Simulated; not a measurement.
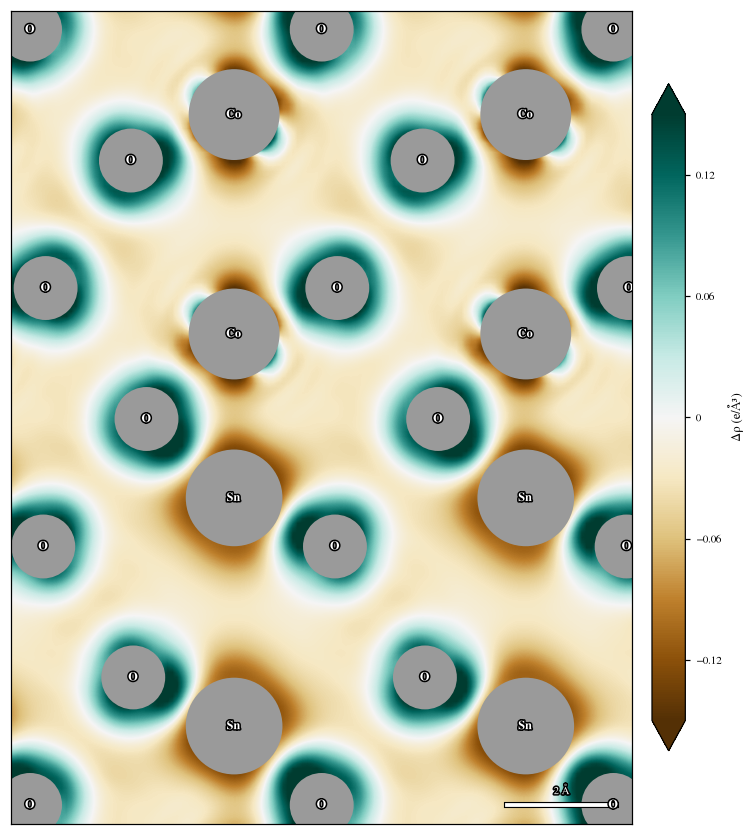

CoSnO3. Density of the crystal less the sum of free-atom densities: a map on the (100) plane of the conventional cell, with grey discs over the atomic cores. Cores are masked to 0.8 Å (Co), 0.9 Å (Sn) and 0.6 Å (O).

Space group R-3; spin-polarised. It comes out metallic at this level (no Hubbard term), which in such compounds can be an artefact. Net moment 6.0 μB in the 10-atom cell of the calculation; other magnetic orders weren't tried. The cell comes from a database of computed structures, not from a measurement.

Computed with DFT PBE, scalar-relativistic, plane waves, PAW.

Core electrons are frozen (PAW), so the fields are smoothed inside the atomic spheres.

```
CELL_PARAMETERS angstrom
-2.67960 4.64120 0.00000
5.35919 0.00000 0.00000
0.00000 0.00000 -14.24682
ATOMIC_POSITIONS crystal
Co 0.33333 0.66667 0.30815
Co 0.00000 0.00000 0.64148
Co 0.66667 0.33333 0.97482
Co 0.33333 0.66667 0.02518
Co 0.00000 0.00000 0.35852
Co 0.66667 0.33333 0.69185
Sn 0.33333 0.66667 0.51952
Sn 0.66667 0.33333 0.18619
Sn 0.00000 0.00000 0.85285
Sn 0.00000 0.00000 0.14715
Sn 0.33333 0.66667 0.81381
Sn 0.66667 0.33333 0.48048
O 0.30305 0.29772 0.24890
O 0.63638 0.96439 0.91556
O 0.96972 0.63106 0.58223
O 0.99467 0.69695 0.24890
O 0.32801 0.36362 0.91556
O 0.66134 0.03028 0.58223
O 0.29772 0.99467 0.75110
O 0.63106 0.66134 0.41777
O 0.96439 0.32801 0.08444
O 0.03561 0.67199 0.91556
O 0.36894 0.33866 0.58223
O 0.70228 0.00533 0.24890
O 0.33866 0.96972 0.41777
O 0.67199 0.63638 0.08444
O 0.00533 0.30305 0.75110
O 0.03028 0.36894 0.41777
O 0.36362 0.03561 0.08444
O 0.69695 0.70228 0.75110
```

Where does charge go when the atoms form this crystal?

O–Sn (2.06 Å): Δρ is +0.04 e/Å³ at the midpoint (close to a masked core, so read it with care).
Co–O (2.08 Å): Δρ is about zero at the midpoint (close to a masked core, so read it with care).
Co–Sn (3.01 Å): Δρ is −0.06 e/Å³ at the midpoint.
Sn–Sn (3.14 Å): Δρ is −0.03 e/Å³ at the midpoint (this contact isn't in the plane drawn).
Over the whole cell, outside the masked cores, the largest gain lies at the edge of the masked core of O, and the largest loss lies at the edge of the masked core of Co.
In all about 0.31 e an atom is rearranged against the free atoms.
Bader charges: Co +1.31, Sn +2.34 and O −1.22 e.

The run behind this (10 atoms in its input) took 2.2 min of wall time on 2 threads of Arm Neoverse N1, with a peak memory of 0.71 GiB. Command: `dft run input.yaml --threads 2 --pin off --max-ram 4096MiB --backend cpu --events-out ev --progress --plain --runs-dir out`. The host was shared, and the program was a development build.
